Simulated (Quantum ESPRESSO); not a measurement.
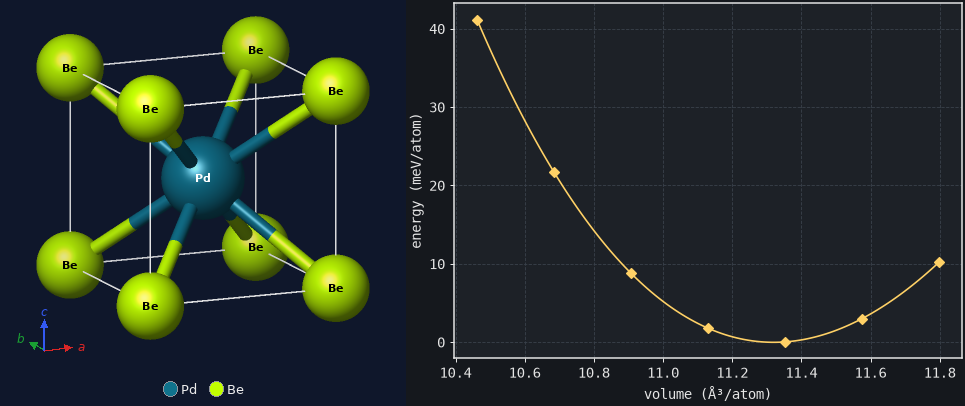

Plotted: energy against volume for BePd, space group Pm-3m (No. 221). The conventional cell is drawn beside the plot.

Structure:
```
Pd Be
1.0
     2.81300    0.00000    0.00000
     0.00000    2.81300    0.00000
     0.00000    0.00000    2.81300
Pd Be
1 1
Direct
  0.50000 0.50000 0.50000
  0.00000 0.00000 0.00000
```

How it was computed, with Quantum ESPRESSO 7.5: plane-wave DFT, no spin polarisation; energies at scaled volumes of the given cell, shape and fractions fixed, counted from the fit's minimum, third-order Birch-Murnaghan fit. Level: PBE.

- k mesh: 9×9×9
- occupations: Fermi–Dirac
- smearing width: 0.05 eV
- potentials: SSSP 1.3 efficiency PBE
- wave cutoff: 816.3 eV
- density cutoff: 5987 eV

This calculation gives: equilibrium volume 11.32 Å³/atom and bulk modulus 175 GPa.

Now Be is replaced by Mg on all its sites, which gives MgPd in the same structure. The second calculation uses k mesh 8×8×8. Predict the effect.

The equilibrium volume rises from 11.32 to 16.19 Å³/atom (+43 %) and the bulk modulus falls from 175 to 94 GPa (−46 %).

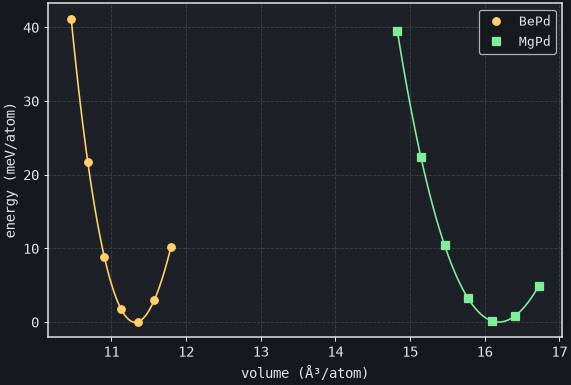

The two results together.

V0 and the bulk modulus come from third-order Birch–Murnaghan fits.

Of two timed runs behind this (PBE equation of state; inputs of 2 atoms), the shorter took 74 s of wall time and the longer 79 s, on one thread of Arm Neoverse V1 or Arm Neoverse V2. Launch command: `OMP_NUM_THREADS=1 pw.x -in pw.in > pw.out`. The hosts were shared with other jobs.
